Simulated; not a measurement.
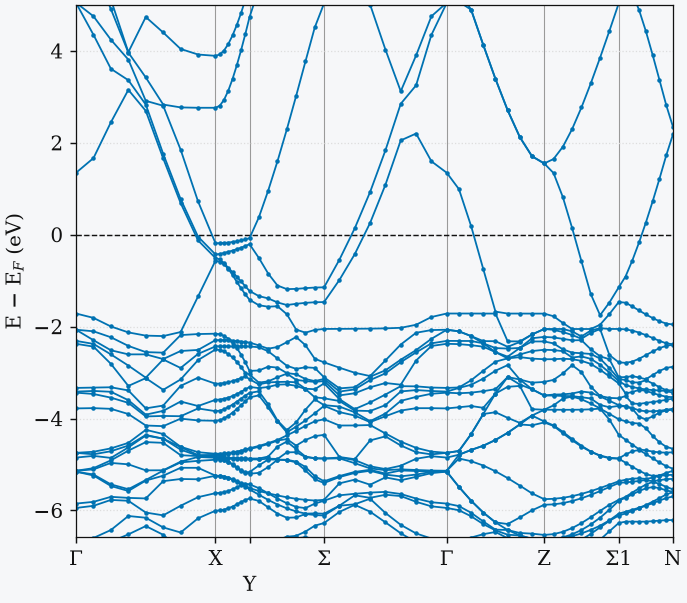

Band structure of Au3Ag, space group I4/mmm (No. 139), 4 atoms in the primitive cell (a = 4.105 Å, c = 8.309 Å (tetragonal axes)). Level of theory: r2SCAN, all-electron LAPW, no spin polarisation, no spin-orbit coupling, 9×9×9 k mesh, Fermi-Dirac smearing of 0.05 eV. Energies are counted from the Fermi level. The path runs straight from each named point to the next.

A metal: 3 bands cross the Fermi level along this path. At X the nearest levels lie 0.19 eV below and 2.76 eV above the Fermi level.

Spin-orbit coupling is left out, which matters for Au. The cell comes from a database of computed structures, and whether it is the stable form of this composition wasn't checked. Bands are joined in order of energy, so crossings between the computed points show as kinks or gaps. In reduced coordinates of the cell that was run, X is (0.5, −0.5, 0), Y is (0.5, −0.5, 0.122), Σ is (0.311, −0.311, 0.311), Z is (0.5, 0.5, −0.5), Σ1 is (0.689, 0.311, −0.311) and N is (0.5, 0, 0).

Time and hardware: the r2SCAN band structure behind this (4 atoms in its input) took 82 s (wall time) on 2 threads of Arm Neoverse V2, with a peak memory of 1.2 GiB. The host was shared, and the program was a development build.
